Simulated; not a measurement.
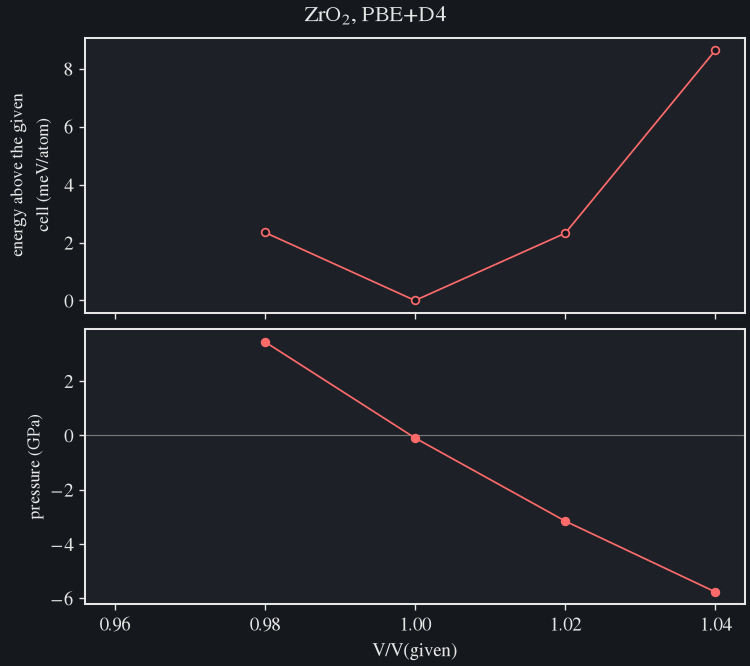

Plotted: energy above the given cell and pressure against V/V(given) for ZrO₂, space group P4_2/nmc (No. 137).

Starting cell:
```
CELL_PARAMETERS angstrom
3.60352 0.00000 0.00000
0.00000 3.60352 0.00000
0.00000 0.00000 5.23651
ATOMIC_POSITIONS crystal
Zr 0.00000 0.00000 0.00000
Zr 0.50000 0.50000 0.50000
O 0.00000 0.50000 0.19579
O 0.00000 0.50000 0.69579
O 0.50000 0.00000 0.30421
O 0.50000 0.00000 0.80421
```

Calculation: plane-wave density functional theory, PAW datasets, Gaussian smearing 0.05 eV: equation of state, the given zero-pressure cell scaled in volume with shape and atoms relaxed (as far as symmetry leaves them free). Level: PBE with D4, no spin polarisation. The state reached is without moments.

| setting | value |
| --- | --- |
| exact exchange fraction | 0 |
| fraction rule | fixed |
| exchange screening | 0 1/Å |
| wave cutoff | 420 eV |
| k mesh | 6×6×6 |

V(given) is 11.33 Å³/atom.

The point at V/V(given) 0.96 is left out of the plot. What does the calculation give there?

| V/V(given) | energy above the given cell (meV/atom) | pressure (GPa) |
| --- | --- | --- |
| 0.96 | 9.99 | 7.46 |

Time and hardware: 5 of the runs behind this (inputs of 6 atoms) took 7.2 to 8.3 s of wall time each (median 8.1 s), on 4 threads of Arm Neoverse V1. Launch command: `dft run input.yaml --threads 4 --pin off --max-ram 8192MiB --backend cpu --events-out ev --progress --plain --runs-dir out`. The hosts were shared, and the program was a development build.
